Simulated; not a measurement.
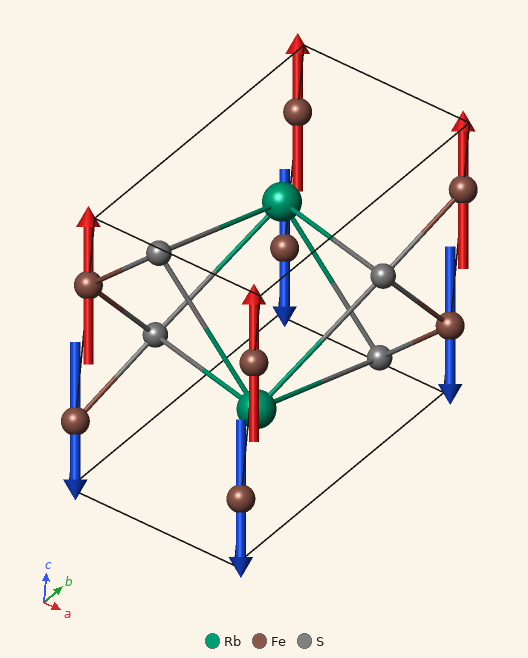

An orthographic ball-and-stick view of the structure, slightly off an axis. Atoms at the boundary of the simulation cell (the box) are drawn once for each face, edge or corner they touch. Arrows are the site magnetic moments above 0.25 μB (those induced on non-metal atoms are left out); longer means larger, and red and blue are up and down (without spin-orbit coupling the axis itself is arbitrary).

This is the lowest state found for RbFeS2. The calculation used DFT, PAW plane waves, r2SCAN, with a basis cut at 500 eV, the zone sampled with 3×3×4 points, Fermi-Dirac smearing of 0.1 eV, collinear spins.

Which kind of magnetic order is this?

Antiferromagnetic (within this cell). Site moments: 1 Fe +3.3 μB and 1 Fe −3.3 μB. The net spin moment of the whole cell is 0.0 μB.

Shown is an entry, possibly a prediction, of the Crystallography Open Database, scaled to 101.6 % of the listed volume, as it stood before any relaxation. A calculation with the program used it as input.

The run behind this (8 atoms in its input) needed 5.1 min of wall time on one thread (processor not recorded). The program was a development build.
